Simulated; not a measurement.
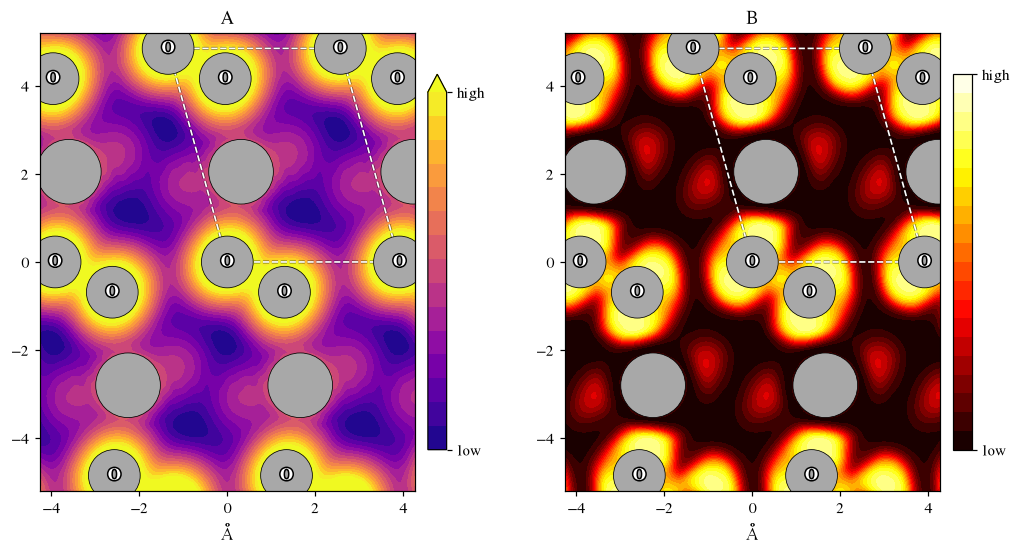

MgO$_{2}$: 2 fields on the (100) plane of the conventional cell, with unlabelled colour scales. Grey discs cover the atomic cores.

Space group P-1; a point of a scan over the structure, not its minimum; a cell that goes back to a database of computed crystals (as listed there, or changed since), not necessarily the ambient phase; not relaxed (largest force 1.1 eV/Å); PAW files of the earlier set (soft_1).

Computed with an electronic-structure code, DFT PBEsol, scalar-relativistic, plane waves, PAW.

Match the panels to the quantities (electron localisation function and valence pseudo-density).

Panel A: valence pseudo-density. Panel B: electron localisation function. From the grid: O–O (1.47 Å): ρ at the midpoint is about 1.8 e/Å³; the ELF peaks at about 0.70 between the atoms.

Run time: the PBEsol single point behind this (6 atoms in its input) took 28 s on 2 threads of Arm Neoverse N1, with a peak memory of 0.55 GiB. The host was shared with other jobs. The program was a development build.
